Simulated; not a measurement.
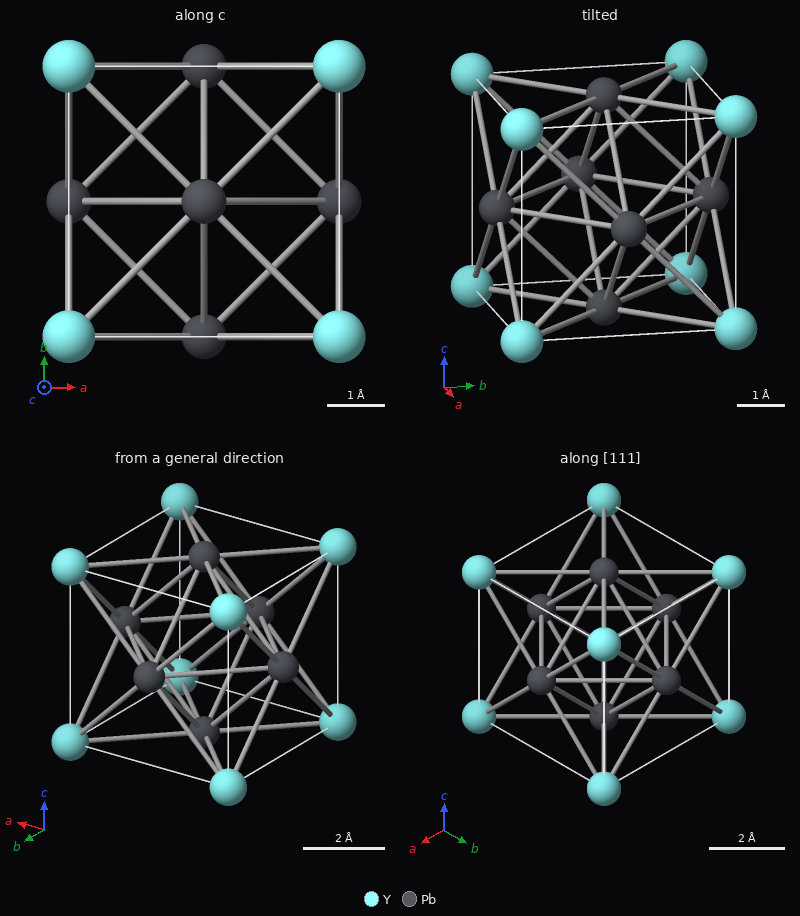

This ball-and-stick model is shown along the c axis, slightly off an axis, from a general direction and along [111]. Lines trace the edges of the conventional unit cell.

Unit-cell dimensions: a = 4.758 Å, b = 4.758 Å, c = 4.758 Å, α = 90.00°, β = 90.00°, γ = 90.00°.

Q: What is the formula unit?

A: YPb3. The cell holds 1 Y, 3 Pb, counting shared atoms by their share.

Q: Identify the space group.

A: Pm-3m (No. 221), with Y on 1a and Pb on 3c.

Q: Name the structure type.

A: Cu₃Au (L1₂) type.

Q: Describe the connectivity.

A: The bonds build a three-dimensional framework.

It goes back to a structure as deposited in the Crystallography Open Database. The cell was then strained or its atoms displaced on purpose. It went into a calculation with the program.

The run behind this (4 atoms in its input) took 6.1 s of wall time on one thread of Intel Xeon Platinum 8488C (Sapphire Rapids), with a peak memory of 0.53 GiB. The host was shared, and the program was a development build.
